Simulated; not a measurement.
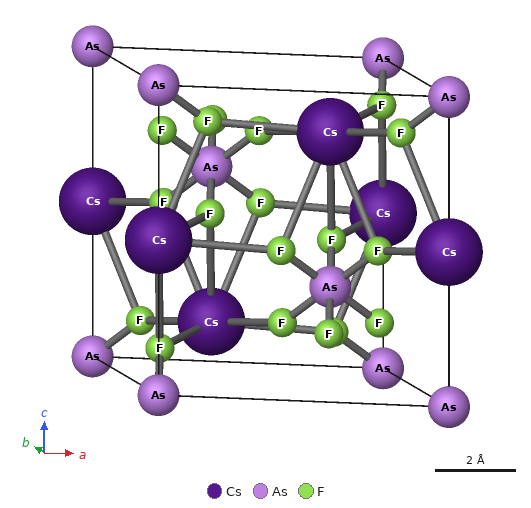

The figure gives a ball-and-stick picture of the atoms, viewed slightly off an axis. The conventional unit cell is drawn as a box.

CsAsF$_{6}$, space group R-3 (No. 148), a = 7.700 Å, b = 7.700 Å, c = 7.907 Å, α = 90.00°, β = 90.00°, γ = 120.00°. The initial geometry was a structure listed in the Materials Project. Earlier steps of the study, as a rule a relaxation of our own, may have changed the cell and positions, so they can lie some per cent off the listed ones. It was run through an electronic-structure code as a DFT input.

This one geometry was computed with an electronic-structure code (DFT, plane waves, PAW) at five levels of theory: HSE06, r2SCAN, PBE, PBE with spin-orbit coupling and PBE0. It was relaxed beforehand with r2SCAN.

### Which level gives the highest pressure at this volume, and what does that say about its equilibrium volume?

Highest: PBE (4.4 GPa) and PBE with spin-orbit coupling (4.4 GPa), which points to the largest equilibrium volume. Lowest, with the smallest volume: HSE06 (0.1 GPa), r2SCAN (0.0 GPa) and PBE0 (0.1 GPa). Levels within 0.5 GPa of each other can't be told apart.

### How does the band gap change with the level of theory?

PBE with spin-orbit coupling: a gap of 5.92 eV, indirect; PBE: a gap of 5.92 eV, indirect; r2SCAN: a gap of 6.78 eV, indirect; HSE06: a gap of 8.37 eV, indirect; PBE0: a gap of 9.14 eV, indirect.

### Collect the results in a table.

| level | cutoff (eV) | k-mesh of the run's cell | gap (eV) | pressure (GPa) |
| --- | --- | --- | --- | --- |
| HSE06 | 420 | 4×4×4 | 8.37 | 0.1 |
| r2SCAN | 500 | 6×6×6 | 6.78 | 0.0 |
| PBE | 420 | 6×6×6 | 5.92 | 4.4 |
| PBE with spin-orbit coupling | 420 | 6×6×6 | 5.92 | 4.4 |
| PBE0 | 420 | 4×4×4 | 9.14 | 0.1 |

Gaps are taken on the k-mesh, the band path or extra points of each run.

Cost: 5 timed runs behind this (inputs of 8 atoms) took 5.8 s to 1.8 min of wall time each (median 37 s), on 4 threads of Arm Neoverse V1. For example: PBE band structure, 5.8 s; r2SCAN single point, 12 s; HSE06 single point, 1.8 min; PBE0 single point, 1.8 min. Launch command: `dft run input.yaml --threads 4 --pin off --max-ram 5529MiB --backend cpu --events-out ev --progress --plain --runs-dir out`. The times give a sense of scale, and aren't a controlled comparison. The hosts were shared with other jobs. The program was a development build.
